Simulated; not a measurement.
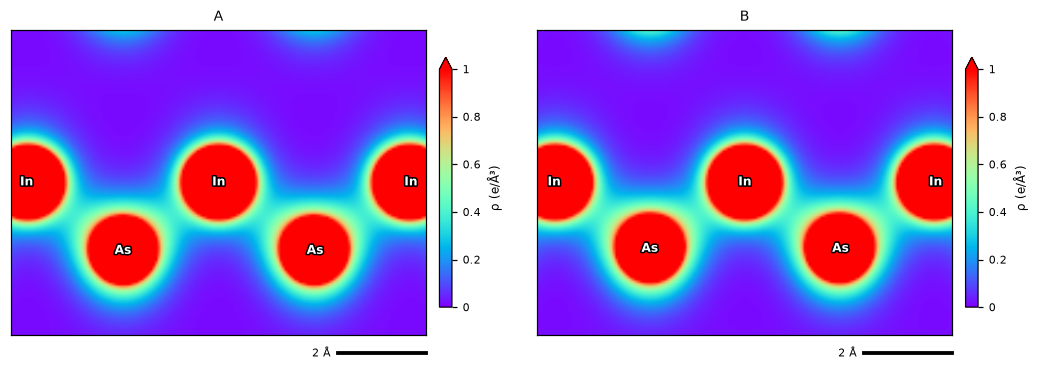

InAs. The valence charge density (pseudo) of two cells that differ in size and shape, on the (011̄) plane of each (indices in the axes of the calculation cell), at one length scale and on one colour scale: A has 29.1 Å³ an atom and B 27.8.

Space group I-4m2.

These are results of DFT PBEsol, scalar-relativistic, plane waves, PAW, not measurements.

Core electrons are frozen (PAW), and the valence fields are smoothed inside the atomic spheres.

The larger cell:

```
In As
1.0
     0.00000    3.08939    3.04373
     3.08939    0.00000    3.04373
     3.08939    3.08939    0.00000
In As
1 1
Direct
  0.00000 0.00000 0.00000
  0.75000 0.75000 0.75000
```

The smaller cell: a = 4.305 Å, b = 4.305 Å, c = 4.240 Å, α = 60.50°, β = 60.50°, γ = 59.00°.

What changes from the larger cell to the smaller?

Answer. From the larger cell to the smaller, the shortest In–As contact goes from 2.66 to 2.62 Å, and the density at its midpoint from 0.39 to 0.41 e/Å³; the pressure goes from −1.6 to 0.9 GPa.

Timing: of two timed runs behind this (PBEsol single point; inputs of 2 atoms), the shorter needed 17 s of wall time and the longer 20 s, on 2 threads of virtual AMD Turin (Zen 5). The hosts were shared, so the times are rough. The program was a development build.
